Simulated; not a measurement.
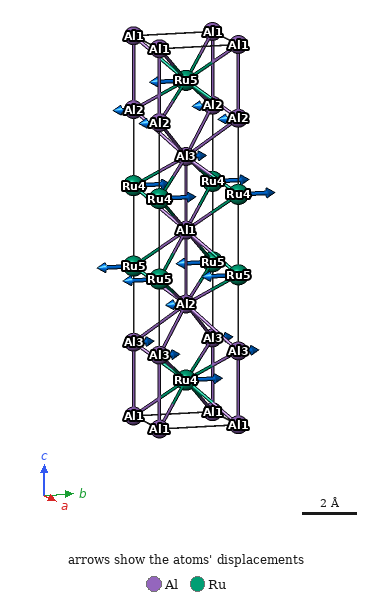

The lowest optical mode of a crystal of Al3Ru2, space group I4/mmm (No. 139), at the zone centre. The blue arrows are the displacements of the atoms (eigenvector over the root of the mass), of arbitrary overall length and sign. A ball-and-stick model of the conventional cell (2 times the calculation's cell), seen slightly off an axis. Lengths and directions refer to the drawn axes.

Computed with DFT PBE, scalar-relativistic, plane waves, PAW. Settings: plane-wave cutoff 420 eV; k-point mesh 16 × 16 × 16; occupations fermi dirac; smearing width 0.15 eV; no spin polarisation.

The frequencies depend somewhat on the k-mesh and the smearing.

Q: Is the structure stable against all modes at this point?

A: Yes: this softest mode has a real frequency, and so have all others here. That speaks for this wave vector alone: the rest of the zone isn't judged here. This is the E_g mode (doubly degenerate; one member of the set is drawn) at 141 cm⁻¹, the lowest optical level, Raman-active by symmetry. The Al (2a) atoms stay at rest; atoms of one kind move against one another, with no net shift of any sublattice; the kinetic energy is shared as Ru 94 %, Al 6 %.

Time and hardware: the PBE phonon run behind this took 19 min of wall time on 2 threads of Arm Neoverse V1, with a peak memory of 3.4 GiB. Command: `dft run input.yaml --threads 2 --pin off --max-ram 6144MiB --backend cpu --events-out ev --progress --plain --runs-dir out`. The host was shared, and the program was a development build.
